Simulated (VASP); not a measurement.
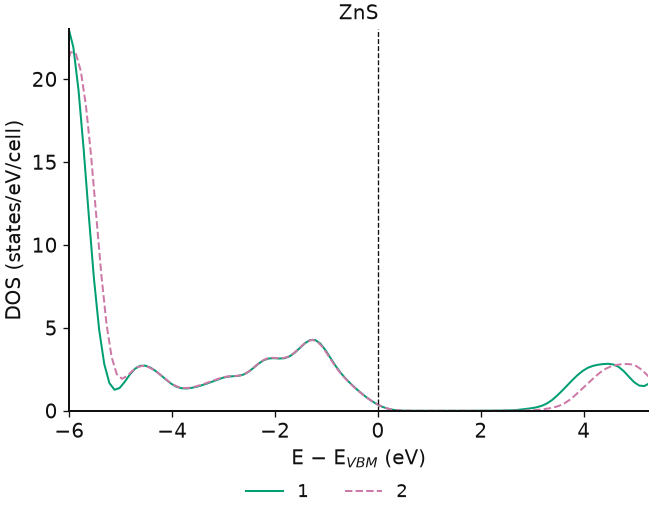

Total densities of states of wurtzite ZnS, space group P6_3mc (No. 186), 4 atoms in the cell (a = 3.811 Å, c = 6.234 Å (hexagonal axes)), by two methods on the same cell. The DOS curves are built from the levels of the k mesh with Gaussians 0.55 eV wide, which also blur the band edges; ripples of that width can come from the mesh. Each is counted from its own valence-band top.

### Which curve is which? The methods: MS2, PBE.

1 is PBE; 2 is MS2. PBE gives a gap of 2.25 eV and MS2 gives a gap of 2.64 eV.

Settings. PBE: VASP PAW PBE potentials, release 54 (Zn, S), no spin polarisation, no spin-orbit coupling, 8×8×5 k mesh, 500 eV cutoff, Fermi-Dirac smearing of 0.05 eV (VASP 6.6.1). MS2: VASP PAW PBE potentials, release 64 (Zn, S), no spin polarisation, no spin-orbit coupling, 8×8×5 k mesh, 520 eV cutoff, Fermi-Dirac smearing of 0.05 eV (VASP).

Gaps are the smallest over all k points computed. LDA, GGA and most meta-GGA functionals understate gaps. The usual form of ZnS is zincblende, though both occur. MS2: the PAW data sets were made with another functional.

Wall times with 4 atoms in the input: PBE band structure, 1.9 min on one MPI rank of Intel Xeon 6975P-C (Granite Rapids); MS2 band structure, 7.5 min on one MPI rank of Intel Xeon Platinum 8559C (Emerald Rapids). Launch command: `mpirun -np 1 vasp_std > vasp.out`. This isn't a like-for-like benchmark. The hosts were shared with other jobs.
